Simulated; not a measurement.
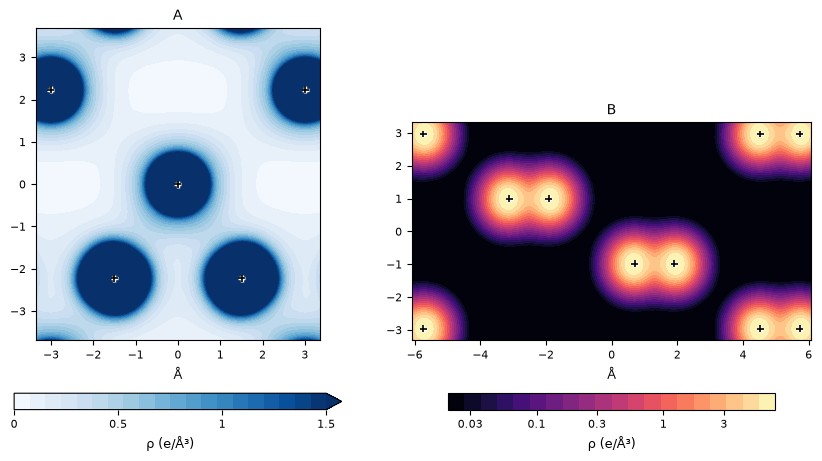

The valence pseudo-density of 2 systems, each on a plane through atoms (crosses mark nuclei in the plane).

Level of theory: DFT r2SCAN, scalar-relativistic, plane waves, PAW.

System 1: TeRh, the (110) plane of the conventional cell. Space group P6₃/mmc; changed on purpose from its base cell (biaxial strain in the a-b plane, c and atoms relaxed: -4.0 %); computed pressure about 4 GPa in this cell; computed without spin polarisation.

```xyz
4
Lattice="3.8595 0.0000 0.0000 -1.9298 3.3424 0.0000 0.0000 0.0000 6.0247" Properties=species:S:1:pos:R:3 pbc="T T T"
Te    0.0000    2.2283    1.5062
Te    1.9298    1.1141    4.5185
Rh    0.0000    0.0000    0.0000
Rh    0.0000    0.0000    3.0124
```

System 2: O, the (110) plane of the conventional cell. Space group R-3m; spin-polarised.

### Which map belongs to which system?

Panel A is system 1, TeRh: the plane holds Te and Rh. Te–Rh (2.69 Å): ρ at the midpoint is about 0.42 e/Å³. Panel B is system 2, O: the plane holds O. O–O (1.21 Å): ρ is about 3.7 e/Å³ halfway.

Timing: of two timed runs behind this (r2SCAN cell relaxation; inputs of 2 to 4 atoms), the shorter needed 2.7 min of wall time and the longer 5.4 min, on one thread of Arm Neoverse V1 or Intel Xeon Platinum 8488C (Sapphire Rapids). The hosts were shared, so the times are rough. The program was a development build.
